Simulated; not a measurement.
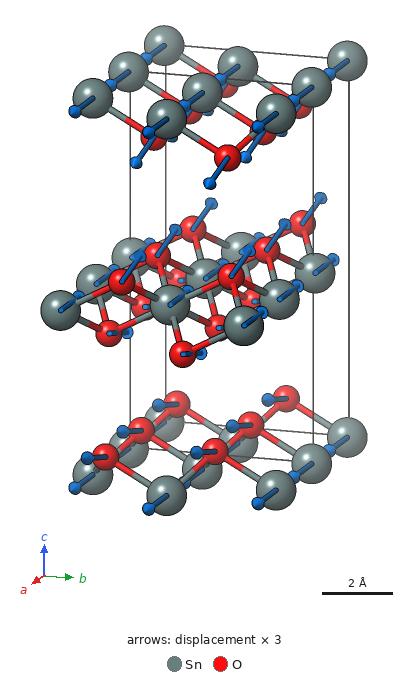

This is a relaxation of crystalline SnO₂ (set up in C222_1). The starting structure is drawn; blue arrows show the displacements (the part carried along by the change of the cell is left out), 3 times their true length.

The picture is a ball-and-stick view of the conventional cell (2 times the calculation's cell), repeated 3 × 1 × 1 with one cell outlined, seen slightly off an axis. Lengths and directions refer to the drawn axes.

Case: mode 1 (-13.0 1/cm) frozen in at 0.15 Å; cell and atoms relaxed.

The calculation used an electronic-structure code, DFT r2SCAN, scalar-relativistic, plane waves, PAW.

Input file:
```yaml
crystal:
  lattice:
    - [3.1886189635, 0.0, 0.0]
    - [-1.5943094818, 2.7614250254, 0.0]
    - [0.0, 0.0, 11.109415483]
  atoms:
    - { symbol: Sn, position: [-0.0468503721, 0.0, 0.5] }
    - { symbol: Sn, position: [0.0468503721, 0.0, 0.0] }
    - { symbol: O, position: [0.6196243572, 0.3333333333, 0.4107672637] }
    - { symbol: O, position: [0.7137089761, 0.3333333333, 0.0892327363] }
    - { symbol: O, position: [0.2862910239, 0.6666666667, 0.5892327363] }
    - { symbol: O, position: [0.3803756428, 0.6666666667, 0.9107672637] }
basis:
  ecutwfc: 500
kpoints:
  mp_grid: { grid: [12, 12, 2] }
hamiltonian:
  xc: r2scan
scf:
  occupations: { method: gaussian, width: 0.05 }
output:
  forces: true
  stress: true
  eigenvalues: true
relax:
  adjacent_minimum: "off"
  f_tol: 0.008
  max_steps: 80
  cell: { stress_tol: 0.08 }
```

Launched with:
```bash
dft run input.yaml --threads 2 --pin off --max-ram 5120MiB --backend cpu --events-out ev --progress --plain --runs-dir out
```

Question: What happened in the run?

Answer: The largest moves relative to the cell, 0.67 Å, are those of O3, O4, O5 and O6. O6 goes roughly along +a. Largest moves by element: O 0.67 Å, Sn 0.65 Å. The volume changes by −14.8 %, with a 3.189 → 3.204 Å (+0.5 %), b 5.523 → 5.518 Å (−0.1 %), c 11.109 → 9.428 Å (−15.1 %). The space group, which depends on the tolerance, stays C222_1 (No. 20). After 12 accepted moves (14 points after the start) the energy has fallen by 12.7 meV per atom. Largest force component: 0.011 eV/Å at the start, 0.0018 eV/Å at the end. The pressure goes from 0.00 to 0.02 GPa. The line search rejected the trial step at point 11 of the run, counted from 0. At 1 point the geometry stayed and the basis and grid were re-selected for the new cell (energy shift of 1.0 meV per atom at most each time).

Limits of the set-up: without a dispersion correction the spacing of layers or molecules that only dispersion holds together is unreliable.

Timing: the r2SCAN cell relaxation behind this (6 atoms in its input) needed 8.2 min of wall time on 2 threads of Arm Neoverse V1, with a peak memory of 0.67 GiB. The host was shared, so the time is rough. The program was a development build.
